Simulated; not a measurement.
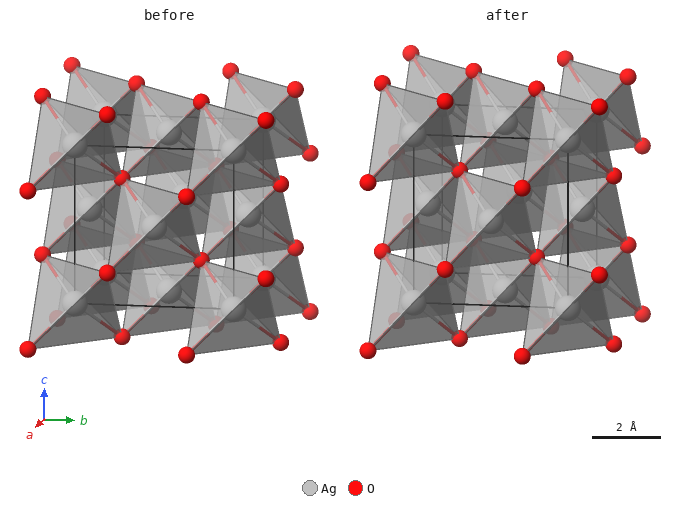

Left: a symmetric starting cell of AgO. Right: the same structure after one change, at the same scale. Style: polyhedral. Shown: the conventional cell (4 times the calculation's cell), slightly off an axis. Lengths and directions refer to the drawn axes.

These are results of DFT PBE, scalar-relativistic, plane waves, PAW, not measurements. (plane-wave cutoff 420 eV; k-point mesh 14 × 14 × 14; occupations gaussian; smearing width 0.1 eV; no spin polarisation)

### What was changed?

The cell is strained by +6.2 % along c and −2.8 % across it (volume +0.3 %), the atoms keeping their fractional coordinates. No relaxation follows. The starting cell wasn't computed here and needn't be at equilibrium, so pressure and forces aren't due to the change alone.

### What does the change do?

The pressure is 16.6 GPa (not all of it need come from the change, since the unchanged cell can be under pressure at this level too). The principal stresses (compression positive) are 18.6 GPa along c and 15.6 GPa across it. All forces vanish by symmetry. Among the bonded contacts that change: Ag–O 2.085 → 2.091 Å. The space group (tolerance 0.01 Å) goes from F-43m (No. 216) to I-4m2 (No. 119).

Run time: the PBE single point behind this (2 atoms in its input) took 8.4 s of wall time on one thread (processor not recorded). The program was a development build.
